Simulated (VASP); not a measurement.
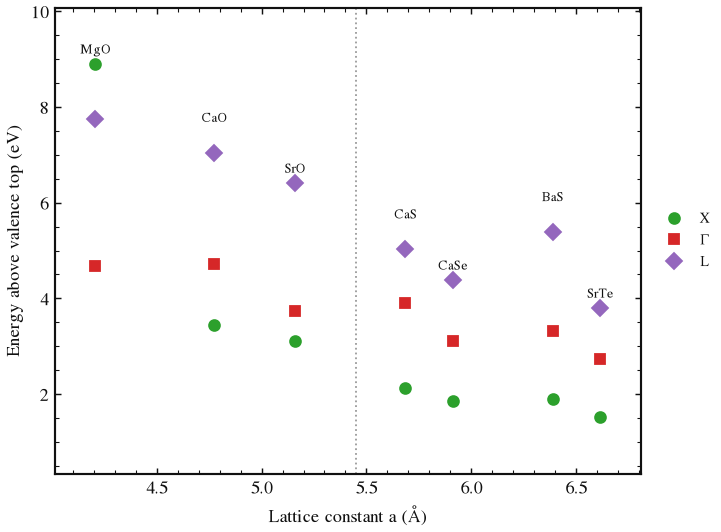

Lowest conduction level at each named k point, counted from the valence-band top at Γ, for eight rocksalt crystals against the lattice constant, each in its database cell. All by VASP with LDA, without spin-orbit coupling, no moments; potentials: VASP PAW LDA potentials, release 64 (Mg, O) (MgO); VASP PAW LDA potentials, release 64 (Ca_sv, O) (CaO); VASP PAW LDA potentials, release 64 (Sr_sv, O) (SrO); VASP PAW LDA potentials, release 64 (Se, Mg) (MgSe); VASP PAW LDA potentials, release 64 (Ca_sv, S) (CaS); VASP PAW LDA potentials, release 64 (Se, Ca_sv) (CaSe); VASP PAW LDA potentials, release 64 (Ba_sv, S) (BaS); VASP PAW LDA potentials, release 64 (Te, Sr_sv) (SrTe).

| compound | a (Å) | k mesh | X (eV) | Γ (eV) | L (eV) |
| --- | --- | --- | --- | --- | --- |
| MgO | 4.208 | 14×14×14 | 8.89 | 4.69 | 7.75 |
| CaO | 4.775 | 10×10×10 | 3.45 | 4.73 | 7.05 |
| SrO | 5.160 | 12×12×12 | 3.11 | 3.73 | 6.40 |
| CaS | 5.686 | 8×8×8 | 2.13 | 3.91 | 5.03 |
| CaSe | 5.912 | 8×8×8 | 1.86 | 3.11 | 4.38 |
| BaS | 6.388 | 8×8×8 | 1.90 | 3.31 | 5.39 |
| SrTe | 6.615 | 8×8×8 | 1.52 | 2.73 | 3.79 |

### MgSe (a = 5.451 Å, dotted line) is left out. Estimate its value at Γ.

A straight line through the other values at Γ gives 3.81 eV. The run gives 1.65 eV at X, 2.40 eV at Γ and 3.71 eV at L, so the line misses by 1.41 eV: a straight line in the lattice constant doesn't capture this level.

### With the valence top at Γ, which of these have their lowest conduction level there too?

MgO (direct among these points); CaO has it at X, SrO has it at X, MgSe has it at X, CaS has it at X, CaSe has it at X, BaS has it at X and SrTe has it at X.

LDA, GGA and most meta-GGA functionals understate gaps. Spin-orbit coupling is left out, which matters for Ba, Te and Se. MgO: the cell was relaxed beforehand with PBEsol. CaO: the cell was derived from a database entry in an earlier step, so it needn't be the measured one. The cells aren't all at rest for this functional, so they lie at different pressures.

Wall time of the runs with 2 atoms in the input: LDA single point, 31 s; LDA band structure (7 runs), 14 to 92 s each. They ran on one MPI rank of various AMD EPYC and Intel Xeon processors. Launch command: `mpirun -np 1 vasp_std > vasp.out`. This isn't a like-for-like benchmark. The hosts were shared with other jobs, which can slow a run.
